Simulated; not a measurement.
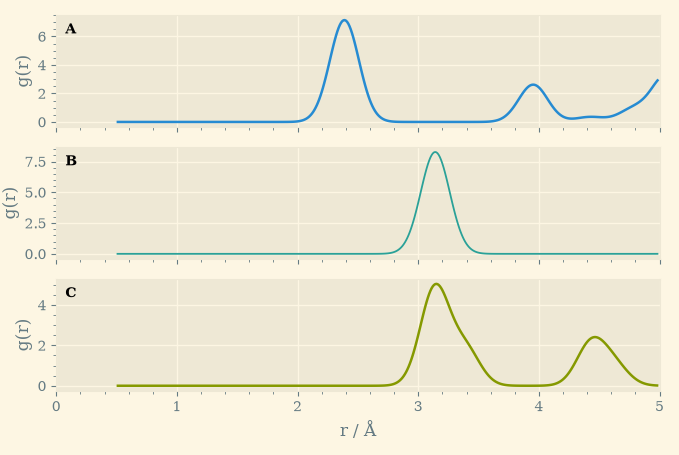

Partial pair correlation functions g(r) computed from the static structure of MoS2, each distance broadened by a Gaussian of σ = 0.12 Å. It is based on coordinates from a relaxation with DFT PBE+D3(BJ), scalar-relativistic, plane waves, PAW.

```cif
data_structure
_symmetry_space_group_name_H-M 'R3m:H'
_symmetry_Int_Tables_number 160
_cell_length_a 3.1531
_cell_length_b 3.1531
_cell_length_c 17.9813
_cell_angle_alpha 90.000
_cell_angle_beta 90.000
_cell_angle_gamma 120.000
_cell_volume 154.82
loop_
_atom_site_label
_atom_site_type_symbol
_atom_site_symmetry_multiplicity
_atom_site_Wyckoff_symbol
_atom_site_fract_x
_atom_site_fract_y
_atom_site_fract_z
_atom_site_occupancy
Mo1 Mo 3 a 0.66667 0.33333 0.33332 1
S1 S 3 a 0.00000 0.00000 0.24641 1
S2 S 3 a 0.33333 0.66667 0.08698 1
```

> Assign each lettered curve to its atom pair.

panel A is Mo–S (first distance 2.40 Å); panel B is Mo–Mo (first distance 3.15 Å); panel C is S–S (first distance 3.13–3.15 Å).

> Give the first two coordination shells of each pair (distances closer than 0.12 Å counted as one shell; neighbours averaged over all atoms of the first element).

```tsv
pair	first shell (Å)	neighbours in it	second shell (Å)	neighbours in the second
Mo–S	2.40	6 S per Mo	3.96	6
Mo–Mo	3.15	6 Mo per Mo	beyond the range	–
S–S	3.13–3.15	7 S per S	3.40	3
```

Timing: the PBE+D3(BJ) cell relaxation behind this (3 atoms in its input) took 2.2 min of wall time on one thread of Intel Xeon 6975P-C (Granite Rapids), with a peak memory of 0.68 GiB. Launch command: `dft run input.yaml --threads 1 --pin off --max-ram 2560MiB --backend cpu --events-out ev --progress --plain --runs-dir out`. The host was shared, and the program was a development build.
